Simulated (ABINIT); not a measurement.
The ABINIT input:

```
# Datasets: ground state, then fixed potential
ndtset 2

# Pseudopotentials
pp_dirpath "./"
pseudos "P.LDA_PW-JTH.xml, Al.LDA_PW-JTH.xml"

# Structure
acell 3.8544390642 3.8544390642 3.8544390642 Angstrom
rprim
     0.0000000000     0.7071067812     0.7071067812
     0.7071067812     0.0000000000     0.7071067812
     0.7071067812     0.7071067812     0.0000000000
ntypat 2
znucl 15 13
natom 2
typat 1 2
xred
     0.7500000000     0.7500000000     0.7500000000
     0.0000000000     0.0000000000     0.0000000000

# Plane-wave basis
ecut 24.0
pawecutdg 46.0

# Exchange and correlation
ixc -208012
usekden 1
pawxcdev 0

# Bands and occupations
occopt 3
tsmear 0.05 eV

# SCF cycle
nstep 100
diemix 0.3
optforces 0
optstress 0

# Output
iomode 3
prtwf 0
prteig 0
prtebands 0
prtden1 1
prtkden1 1

# Dataset 1
kptopt1 1
ngkpt1 8 8 8
nshiftk1 1
shiftk1 0.0 0.0 0.0
nband1 8
tolvrs1 1.0e-7

# Dataset 2: bands along G-X-W-K-G-L-U-W-L-K
iscf2 -2
getden2 1
getkden2 1
nband2 14
nbdbuf2 4
tolwfr2 1.0e-11
kptopt2 -9
ndivsm2 8
prteig2 1
kptbounds2
     0.0000000000     0.0000000000     0.0000000000
     0.5000000000     0.0000000000     0.5000000000
     0.5000000000     0.2500000000     0.7500000000
     0.3750000000     0.3750000000     0.7500000000
     0.0000000000     0.0000000000     0.0000000000
     0.5000000000     0.5000000000     0.5000000000
     0.6250000000     0.2500000000     0.6250000000
     0.5000000000     0.2500000000     0.7500000000
     0.5000000000     0.5000000000     0.5000000000
     0.3750000000     0.3750000000     0.7500000000
```

System: zincblende AlP, space group F-43m, 2 atoms in the primitive cell.

ABINIT; TB-mBJ, JTH PAW LDA v2.0, no spin polarisation, no spin-orbit coupling, 8×8×8 k mesh, 653 eV cutoff, Fermi-Dirac smearing of 0.05 eV.

What does the calculation give for the electronic structure? The path is Γ–X–W–K–Γ–L–U–W–L–K.

A semiconductor. The gap along this path is 2.38 eV and indirect, from the valence-band top at Γ to the conduction-band bottom at X; the smallest direct gap is 4.28 eV, at Γ. Three bands meet at the valence-band top at Γ: it is triply degenerate (spin aside). The direct gaps are 4.43 eV at X, 4.28 eV at Γ and 4.33 eV at L.

The constant c of TB-mBJ comes from the pseudo density here, which moves gaps by up to 0.3 eV between sets of potentials. The PAW data sets were made with another functional.

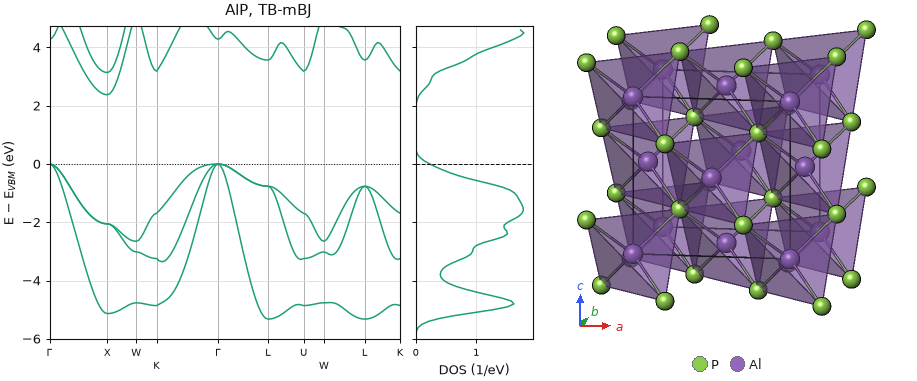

Band structure and density of states, beside the structure. Energies are counted from the top of the valence band. The path runs straight from each named point to the next. The DOS curve is built from the levels of the k mesh with Gaussians 0.55 eV wide, which also blur the band edges; ripples of that width can come from the mesh.

The TB-mBJ band structure behind this (2 atoms in its input) took 3.7 min on one thread of Intel Xeon 6975P-C (Granite Rapids). The command was `abinit run.abi > log 2>&1`. The host was shared, so the time is rough.
